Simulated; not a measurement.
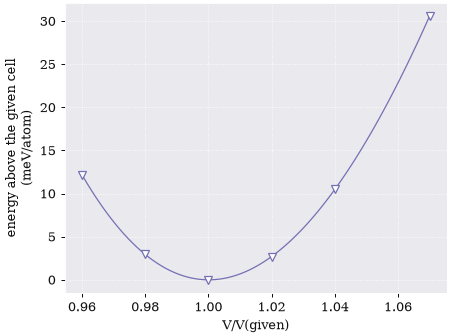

Plotted: energy above the given cell against V/V(given).

Calculation: plane-wave density functional theory, PAW datasets, Gaussian smearing 0.05 eV: equation of state, the given cell scaled in volume with shape and atoms relaxed at each volume (as far as symmetry leaves them free); third-order Birch-Murnaghan fit. Level: r2SCAN, no spin polarisation.

For which of these solids was it computed?
A. LaAl₂Ge₂, P-3m1 (No. 164), 22.4 Å³/atom
B. LaB₂Ir₃, P6/mmm (No. 191), 13.9 Å³/atom
C. LuAu, Pm-3m (No. 221), 21.5 Å³/atom

Answer. C, LuAu: energy above the given cell from 0.00 meV/atom to 30.59 meV/atom, V0 21.54 Å³/atom, B0 105 GPa. The others give: LaB₂Ir₃, energy above the given cell from 0.00 meV/atom to 44.12 meV/atom, V0 13.88 Å³/atom, B0 241 GPa; LaAl₂Ge₂, energy above the given cell from 0.00 meV/atom to 22.43 meV/atom, V0 22.45 Å³/atom, B0 75.3 GPa.

Cost: 18 of the runs behind this (inputs of 2 to 6 atoms) took 4.1 to 58 s of wall time each (median 17 s), on 2 to 4 threads of Arm Neoverse V1 or Arm Neoverse V2. The hosts were shared with other jobs. The program was a development build.
